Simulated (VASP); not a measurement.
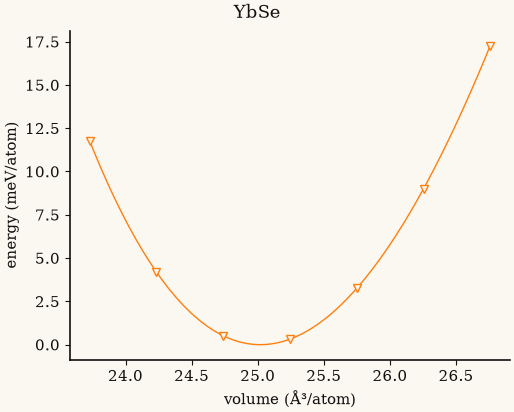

The picture above shows the energy against volume for YbSe, space group Fm-3m (No. 225).

Cell as given: a = 4.149 Å, b = 4.149 Å, c = 4.149 Å, α = 60.00°, β = 60.00°, γ = 60.00°; 2 atoms.

Method: plane-wave DFT, collinear spins; energies at scaled volumes of the given cell, shape and fractions fixed, counted from the fit's minimum, third-order Birch-Murnaghan fit (VASP 6.6.1). Level: PBE, collinear spin.

k mesh 8×8×8; occupations Fermi–Dirac; smearing width 0.05 eV; potentials VASP PAW PBE potentials, recommended; wave cutoff 520 eV.

This calculation gives: equilibrium volume 25.02 Å³/atom and bulk modulus 51.6 GPa.

Now Yb is replaced by Eu on all its sites, which gives EuSe in the same structure. What happens?

The equilibrium volume rises from 25.02 to 28.37 Å³/atom (+13 %) and the bulk modulus falls from 51.6 to 44.2 GPa (−14 %).

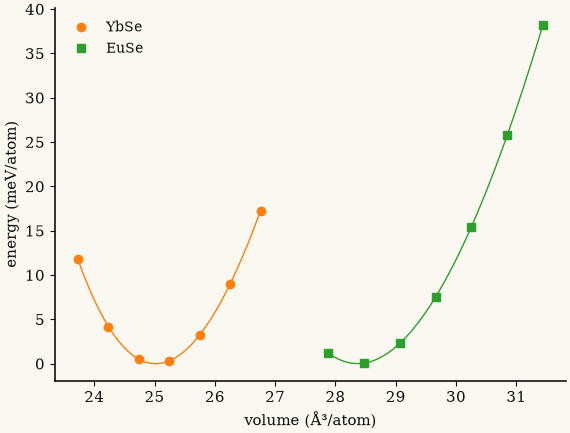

The two results together.

V0 and the bulk modulus come from third-order Birch–Murnaghan fits.

Wall times with 2 atoms in the input: PBE single point (2 runs), 94 s to 2.1 min each; PBE equation of state (14 runs), 58 s to 17 min each. They ran on one MPI rank of AMD EPYC 9R45 (Zen 5) or Intel Xeon Platinum 8559C (Emerald Rapids). This isn't a like-for-like benchmark. The hosts were shared, so the times are rough.
